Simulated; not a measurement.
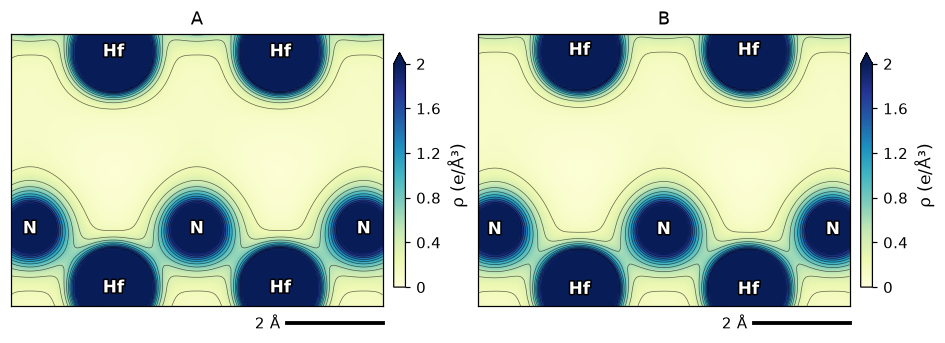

HfN. The valence pseudo-density of two cells that differ in size, on the (11̄0) plane of each (indices in the axes of the calculation cell), at one length scale and on one colour scale: B has 15.7 Å³ an atom and A 15.1.

Theory: Kohn-Sham DFT of a periodic cell, LDA, built-in PAW.

The density is the valence pseudo-density of a PAW calculation; it isn't the true density close to the nuclei.

The larger cell:

```xyz
2
Lattice="0.0000 2.5030 2.5030 2.5030 0.0000 2.5030 2.5030 2.5030 0.0000" Properties=species:S:1:pos:R:3 pbc="T T T"
Hf    0.0000    0.0000    0.0000
N     1.2515    1.2515    1.2515
```

The smaller cell: a = 3.495 Å, b = 3.495 Å, c = 3.495 Å, α = 60.00°, β = 60.00°, γ = 60.00°.

> What changes from the larger cell to the smaller?

From the larger cell to the smaller, the shortest Hf–N contact goes from 2.17 to 2.14 Å, and the density at its midpoint from 0.68 to 0.72 e/Å³; the pressure goes from −19 to −13 GPa.

Of two timed runs behind this (LDA single point; inputs of 2 atoms), the shorter needed 4.1 s of wall time and the longer 4.5 s, on 2 threads of Intel Xeon at 2.5 GHz (Skylake/Cascade Lake). The hosts were shared with other jobs. The program was a development build.
